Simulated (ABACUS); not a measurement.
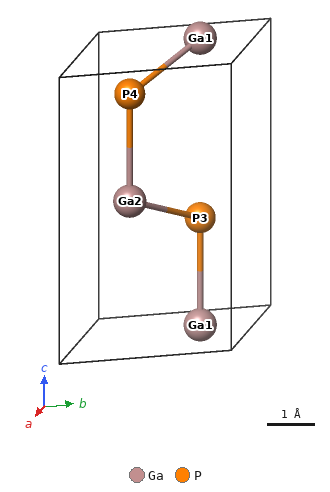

**Figure 1.** The input geometry (ball-and-stick view of the cell of the calculation, seen at an oblique angle; atoms are numbered from 1 in the order of the input). Near neighbours in the crystal (not all of them lie inside the picture): Ga has 4 P at 2.36 to 2.37 Å; P has 4 Ga at 2.36 to 2.37 Å.

**Electronic-structure run of GaP (part 1 of 2)**

GaP (P6₃mc, 4 atoms in the cell), computed with Kohn-Sham DFT of a periodic cell, AM05, PseudoDojo NC SR 0.5 PBE stringent, no spin polarisation (ABACUS 3.10.1).

The structure derives from a Materials Project entry.

### Log
```
ABACUS v3.10.1

               Atomic-orbital Based Ab-initio Computation at UStc

 ------------------------------------------------------------------------------------

 READING GENERAL INFORMATION
                           global_out_dir = OUT.GaP/
                           global_in_card = INPUT
                               pseudo_dir = ./
                              orbital_dir =
                                    DSIZE = 4
                                    GSIZE = 1

 READING UNITCELL INFORMATION
                                    ntype = 2
                  lattice constant (Bohr) = 1.88973
              lattice constant (Angstrom) = 1

 READING ATOM TYPE 1
                               atom label = Ga
                      L=0, number of zeta = 1
                      L=1, number of zeta = 1
                      L=2, number of zeta = 1
             number of atom for this type = 2

 READING ATOM TYPE 2
                               atom label = P
                      L=0, number of zeta = 1
                      L=1, number of zeta = 1
                      L=2, number of zeta = 1
             number of atom for this type = 2

                        TOTAL ATOM NUMBER = 4
CARTESIAN COORDINATES ( UNIT =       1.889726124600 Bohr ).
    atom                   x                   y                   z     mag                  vx                  vy                  vz
tauc_Ga1           -0.0000000002        2.2180174323        0.0003450815  0.0000        0.0000000000        0.0000000000        0.0000000000
tauc_Ga2            1.9208594425        1.1090087160        3.1668114465  0.0000        0.0000000000        0.0000000000        0.0000000000
tauc_P1           -0.0000000002        2.2180174323        2.3681717595  0.0000        0.0000000000        0.0000000000        0.0000000000
tauc_P2            1.9208594425        1.1090087160        5.5346381245  0.0000        0.0000000000        0.0000000000        0.0000000000

                          Volume (Bohr^3) = 546.24
                             Volume (A^3) = 80.9443

 Lattice vectors: (Cartesian coordinate: in unit of a_0)
             +3.84172                  +0                  +0
             -1.92086            +3.32703                  +0
                   +0                  +0            +6.33293
 Reciprocal vectors: (Cartesian coordinate: in unit of 2 pi/a_0)
              +0.2603           +0.150284                  -0
                   -0           +0.300569                  -0
                   +0                  -0           +0.157905
 The esolver type has been set to : ksdft_pw

                PAO radial cut off (Bohr) = 10

 Read in pseudopotential file is Ga.upf
                     pseudopotential type = NC
          exchange-correlation functional = PBE
                 nonlocal core correction = 1
                        valence electrons = 21
                                     lmax = 2
                           number of zeta = 5
                     number of projectors = 6
                           L of projector = 0
                           L of projector = 0
                           L of projector = 1
                           L of projector = 1
                           L of projector = 2
                           L of projector = 2
 XC functional updated to : GGA_X_AM05+GGA_C_AM05
          exchange-correlation functional = GGA_X_AM05+GGA_C_AM05
                PAO radial cut off (Bohr) = 10

 Read in pseudopotential file is P.upf
                     pseudopotential type = NC
          exchange-correlation functional = PBE
                 nonlocal core correction = 1
                        valence electrons = 5
                                     lmax = 2
                           number of zeta = 2
                     number of projectors = 6
                           L of projector = 0
                           L of projector = 0
                           L of projector = 1
                           L of projector = 1
                           L of projector = 2
                           L of projector = 2
 XC functional updated to : GGA_X_AM05+GGA_C_AM05
          exchange-correlation functional = GGA_X_AM05+GGA_C_AM05
     initial pseudo atomic orbital number = 34

 SETUP THE ELECTRONS NUMBER
            electron number of element Ga = 21
      total electron number of element Ga = 42
             electron number of element P = 5
       total electron number of element P = 10
            AUTOSET number of electrons:  = 52
                           occupied bands = 26
                                   NBANDS = 38
                                   NLOCAL = 36

%%%%%%%%%%%%%%%%%%%%%%%%%%%%%%%%%%%%%%%%%%%%%%%%%%%%%%%%%%%%%%%%%%%%%%%%%%%%%%%%%%%%%%%%%%%%%%%%%%%%%%%%%%
 Warning: the number of valence electrons in pseudopotential > 3 for Ga: [Ar] 3d10 4s2 4p1
 Pseudopotentials with additional electrons can yield (more) accurate outcomes, but may be less efficient.
 If you're confident that your chosen pseudopotential is appropriate, you can safely ignore this warning.
%%%%%%%%%%%%%%%%%%%%%%%%%%%%%%%%%%%%%%%%%%%%%%%%%%%%%%%%%%%%%%%%%%%%%%%%%%%%%%%%%%%%%%%%%%%%%%%%%%%%%%%%%%

 SETUP THE PLANE WAVE BASIS
 energy cutoff for charge/potential (unit:Ry) = 456
            fft grid for charge/potential = [ 50, 50, 81 ]
                        fft grid division = [ 1, 1, 1 ]
        big fft grid for charge/potential = [ 50, 50, 81 ]
                                     nbxx = 202500
                                     nrxx = 202500

 SETUP PLANE WAVES FOR CHARGE/POTENTIAL
                    number of plane waves = 89751
                         number of sticks = 1651

 PARALLEL PW FOR CHARGE/POTENTIAL
     PROC   COLUMNS(POT)             PW
        1           1651          89751
 --------------- sum -------------------
        1           1651          89751
                            number of |g| = 3921
                                  max |g| = 41.2463
                                  min |g| = 0

----------- Double Check Mixing Parameters Begin ------------
mixing_type: broyden
mixing_beta: 0.7
mixing_gg0: 1
mixing_gg0_min: 0.1
mixing_ndim: 8
----------- Double Check Mixing Parameters End ------------

 LATTICE VECTORS: (CARTESIAN COORDINATE: IN UNIT OF A0)
             +3.84172                  +0                  +0
             -1.92086            +3.32703                  +0
                   +0                  +0            +6.33293
                       right hand lattice = 1
                                   NORM_A = 3.84172
                                   NORM_B = 3.84172
                                   NORM_C = 6.33293
                           ALPHA (DEGREE) = 90
                           BETA  (DEGREE) = 90
                           GAMMA (DEGREE) = 120

 The lattice vectors have been changed (STRU_SIMPLE.cif)

(for optimal symmetric configuration:)
                             BRAVAIS TYPE = 4
                     BRAVAIS LATTICE NAME = 04. Hexagonal cell
                                    ibrav = 4
                                    IBRAV = 4
                                  BRAVAIS = HEXAGONAL CELL
                       LATTICE CONSTANT A = 3.84172
                                C/A RATIO = 1.64846
Original cell was already a primitive cell.
                        ROTATION MATRICES = 24
              PURE POINT GROUP OPERATIONS = 6
                   SPACE GROUP OPERATIONS = 12
                                       C2 = 0
                                       C3 = 2
                                       C4 = 0
                                       C6 = 0
                                       S1 = 3
                                       S3 = 0
                                       S4 = 0
                                       S6 = 0
                              POINT GROUP = C_3v
                                       C2 = 1
                                       C3 = 2
                                       C4 = 0
                                       C6 = 2
                                       S1 = 6
                                       S3 = 0
                                       S4 = 0
                                       S6 = 0
               POINT GROUP IN SPACE GROUP = C_6v

 SETUP K-POINTS
                                    nspin = 1
                   Input type of k points = Monkhorst-Pack(Gamma)
                                   nkstot = 108
                       right hand lattice = 1
(for reciprocal lattice: )
                             BRAVAIS TYPE = 4
                     BRAVAIS LATTICE NAME = 04. Hexagonal cell
                                    ibrav = 4
                       right hand lattice = 1
(for k-lattice: )
                             BRAVAIS TYPE = 4
                     BRAVAIS LATTICE NAME = 04. Hexagonal cell
                                    ibrav = 4
                       right hand lattice = 1
                        ROTATION MATRICES = 24
                               nkstot_ibz = 14
K-POINTS REDUCTION ACCORDING TO SYMMETRY
     IBZ    DIRECT_X    DIRECT_Y    DIRECT_Z  WEIGHT  ibz2bz
       1  0.00000000  0.00000000  0.00000000  0.0093       0
       2 -0.16666667  0.16666667  0.00000000  0.0556       1
       3 -0.33333333  0.33333333  0.00000000  0.0556       2
       4  0.50000000  0.50000000  0.00000000  0.0278       3
       5 -0.16666667  0.33333333  0.00000000  0.0556       7
       6  0.50000000  0.33333333  0.00000000  0.1111       8
       7  0.33333333  0.33333333  0.00000000  0.0185      14
       8  0.00000000  0.00000000  0.33333333  0.0185      36
       9 -0.16666667  0.16666667  0.33333333  0.1111      37
      10 -0.33333333  0.33333333  0.33333333  0.1111      38
      11  0.50000000  0.50000000  0.33333333  0.0556      39
      12 -0.16666667  0.33333333  0.33333333  0.1111      43
      13  0.50000000  0.33333333  0.33333333  0.2222      44
      14  0.33333333  0.33333333  0.33333333  0.0370      50

                               nkstot now = 14
[... K-POINTS DIRECT COORDINATES: 14 rows ...]

           k-point number in this process = 4
       minimum distributed K point number = 3
[... stars of the k points ...]

[... K-POINTS CARTESIAN COORDINATES: 4 rows ...]

[... K-POINTS DIRECT COORDINATES: 4 rows ...]

 SETUP PLANE WAVES FOR WAVE FUNCTIONS
     energy cutoff for wavefunc (unit:Ry) = 114
              fft grid for wave functions = [ 50, 50, 81 ]
                    number of plane waves = 14197
                         number of sticks = 499

 PARALLEL PW FOR WAVE FUNCTIONS
     PROC   COLUMNS(POT)             PW
        1            499          14197
 --------------- sum -------------------
        1            499          14197

 SETUP NONLOCAL PSEUDOPOTENTIALS IN PLANE WAVE BASIS
 Ga non-local projectors:
 projector 1 L=0
 projector 2 L=0
 projector 3 L=1
 projector 4 L=1
 projector 5 L=2
 projector 6 L=2
 P non-local projectors:
 projector 1 L=0
 projector 2 L=0
 projector 3 L=1
 projector 4 L=1
 projector 5 L=2
 projector 6 L=2
      TOTAL NUMBER OF NONLOCAL PROJECTORS = 72

 Init Non-Local PseudoPotential table :
 Init Non-Local-Pseudopotential done.

                                     npwx = 11285

 Make real space PAO into reciprocal space.
       max mesh points in Pseudopotential = 1001
     dq(describe PAO in reciprocal space) = 0.01
                                    max q = 1286

 number of pseudo atomic orbitals for Ga is 5
WARNING: norm of atomic wavefunction # 4 of atomic type Ga is 0.999997, renormalized
WARNING: norm of atomic wavefunction # 5 of atomic type Ga is 0.998668, renormalized

 number of pseudo atomic orbitals for P is 2
WARNING: norm of atomic wavefunction # 2 of atomic type P is 0.999977, renormalized

 -------------------------------------------
 SELF-CONSISTENT
 -------------------------------------------
                                 init_chg = atomic

 PW ALGORITHM --------------- ION=   1  ELEC=   1--------------------------------

 Notice: Threshold on eigenvalues was too large.
 hsover_error=0.52 > DRHO=0.150347
 Origin diag ethr = 0.01
 New diag ethr = 0.000289128

 Density error is 0.152460790914
                          Error Threshold = 0.00028912841057
----------------------------------------------------------
     Energy           Rydberg                 eV
----------------------------------------------------------
 E_KohnSham     -1019.4402280273     -13870.1958715901
 E_Harris       -1026.9628253926     -13972.5460595183
 E_Fermi        0.6265312819         8.5243954089
----------------------------------------------------------

 PW ALGORITHM --------------- ION=   1  ELEC=   2--------------------------------

 Density error is 0.0249948559162
                          Error Threshold = 0.000293193828681
----------------------------------------------------------
     Energy           Rydberg                 eV
----------------------------------------------------------
 E_KohnSham     -1019.4703536784     -13870.6057521010
 E_Harris       -1014.5387007086     -13803.5071711536
 E_Fermi        0.6528081866         8.8819110382
----------------------------------------------------------

 PW ALGORITHM --------------- ION=   1  ELEC=   3--------------------------------

 Density error is 0.00178176788129
                          Error Threshold = 4.80670306081e-05
----------------------------------------------------------
     Energy           Rydberg                 eV
----------------------------------------------------------
 E_KohnSham     -1019.4759547741     -13870.6819589176
 E_Harris       -1020.1111928383     -13879.3248161782
 E_Fermi        0.6537763921         8.8950841503
----------------------------------------------------------

 PW ALGORITHM --------------- ION=   1  ELEC=   4--------------------------------
```

The command was `OMP_NUM_THREADS=1 mpirun -np 4 abacus > log`.
